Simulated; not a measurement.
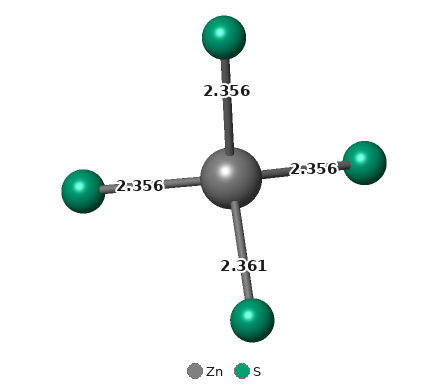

The surroundings of site Zn1 (at 0.333, 0.667, 0.000) in ZnS (P6_3mc, No. 186), with bond lengths in Å.

Origin of the cell: the geometry relaxed with DFT, PBE, plane waves, PAW.

```
CELL_PARAMETERS angstrom
3.84410 0.00000 0.00000
-1.92205 3.32909 0.00000
0.00000 0.00000 6.30448
ATOMIC_POSITIONS crystal
Zn 0.33333 0.66667 0.00026
Zn 0.66667 0.33333 0.50026
S 0.33333 0.66667 0.37474
S 0.66667 0.33333 0.87474
```

Bond valence s = exp((R0 − d)/b), R0 fitted to published crystal structures with b = 0.37 Å; R0 in Å: Zn2+–S 2.088.

**Calculate the bond-valence sum of Zn1 from the bonds drawn.**

3 × 0.485 + 1 × 0.478 = 1.93 v.u., against a formal valence of 2: a close match.

**And over the whole structure?**

| site | x, y, z | formal valence | bond-valence sum | difference |
| --- | --- | --- | --- | --- |
| Zn1 | 0.333, 0.667, 0.000 | +2 | 1.95 | -0.05 |
| S1 | 0.333, 0.667, 0.375 | −2 | 1.95 | -0.05 |

These sums include all anions within 5 Å. The global instability index (root mean square of the differences over all atoms) is 0.05 v.u.: little strain. Cells relaxed with PBE tend to have slightly long bonds, which would lower such sums; a cell held at other lengths needn't follow.

Cost: the PBE relaxation behind this (4 atoms in its input) took 17 s on 2 threads of AMD EPYC 7R13 (Zen 3), with a peak memory of 0.4 GiB. The command was `dft run input.yaml --threads 2 --pin off --max-ram 29491MiB --backend cpu --events-out ev --progress --plain --runs-dir out`. The host was shared with other jobs. The program was a development build.
